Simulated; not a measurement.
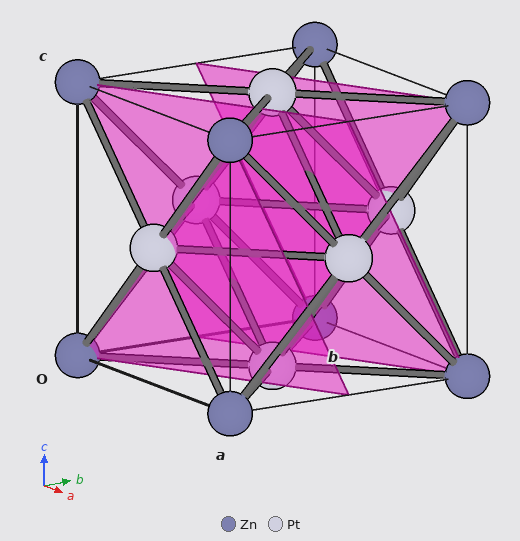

Every member of one family of equally spaced planes, hx + ky + lz = a whole number, that cuts the unit cell is shaded (one member passes through the origin O). Crystal: ZnPt3, coordinates from a relaxation with DFT PBE, scalar-relativistic, plane waves, PAW. The drawing is computed from the coordinates (standard cell, symmetry found to 0.002 Å).

a = 3.929 Å, b = 3.929 Å, c = 3.929 Å, α = 90.00°, β = 90.00°, γ = 90.00°.

Q: Index the planes.

A: (1 −2 −1); the opposite sign names the same planes. The member next to the origin meets the axes a at 1, b at −1/2, c at −1.

Q: What is the spacing?

A: d = 1.604 Å.

Q: Which atoms of the cell lie in these planes (within 0.03 Å)?

A: The Zn atom, 1 of the 3 Pt.

Q: The space group is Pm-3m, No. 221. How many reflections hkl are equivalent to this one (itself included), and does it occur?

A: 24 reflections are equivalent in the Laue class m-3m. The space group allows the reflection.

Cost: a run of the PBE cell relaxation behind this (4 atoms in its input) took 54 s of wall time on one thread of Arm Neoverse V1. The host was shared with other jobs. The program was a development build.
